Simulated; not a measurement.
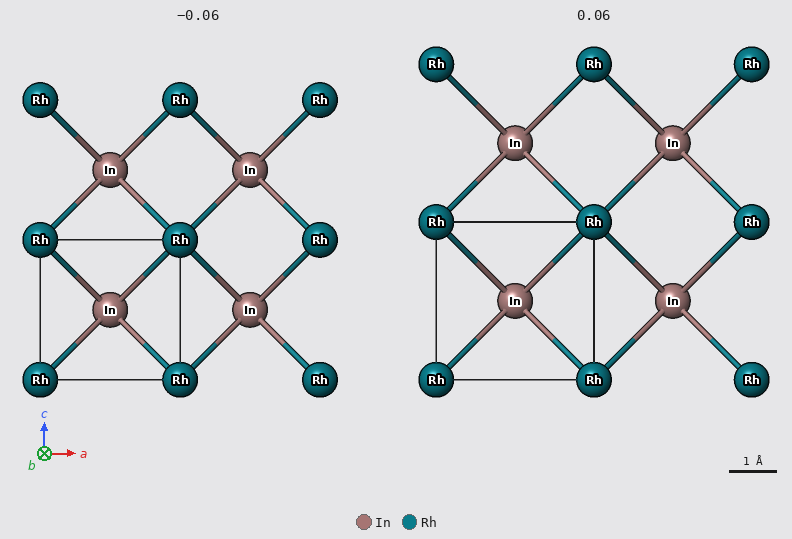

Solid InRh (set up in Pm-3m), under equal strain along all axes (cell held, atoms fixed by symmetry), with energies (extrapolated to zero smearing) counted from the relaxed crystal, which is the row at zero. The picture shows the first and the last member. A ball-and-stick model of the cell of the calculation, repeated 2 × 1 × 2 with one cell outlined, seen along the b axis.

Computed with an electronic-structure code: DFT r2SCAN, scalar-relativistic, plane waves, PAW. (plane-wave cutoff 500 eV; k-point mesh 14 × 14 × 14; occupations gaussian; smearing width 0.1 eV; no spin polarisation)

```json
{"strain": "−0.06", "energy (meV/atom)": "363.72", "a (Å)": "3.012"}
{"strain": "−0.04", "energy (meV/atom)": "148.28", "a (Å)": "3.076"}
{"strain": "−0.02", "energy (meV/atom)": "?", "a (Å)": "?"}
{"strain": "0.0", "energy (meV/atom)": "0.00", "a (Å)": "3.204"}
{"strain": "0.02", "energy (meV/atom)": "29.41", "a (Å)": "3.268"}
{"strain": "0.04", "energy (meV/atom)": "108.17", "a (Å)": "3.332"}
{"strain": "0.06", "energy (meV/atom)": "224.68", "a (Å)": "3.397"}
```

> Estimate the missing row from the others, and compare with the calculation.

A parabola through three neighbouring rows (−0.06, −0.04, 0.0) gives, with Lagrange weights, (−0.3333)(363.72) + (1.0000)(148.28) + (0.3333)(0.00) = 27.05 meV/atom. The calculation gives 33.95 meV/atom (a = 3.140 Å). The estimate is 6.90 meV/atom too low. From the first member to the last: In–Rh 2.608 → 2.941 Å.

The whole series:

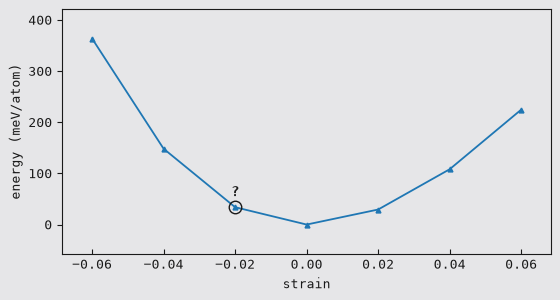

Timing: 7 of the runs behind this (r2SCAN single point; inputs of 2 atoms) took 4.4 to 7.3 s of wall time each (median 4.5 s), on one thread (processor not recorded). The program was a development build.
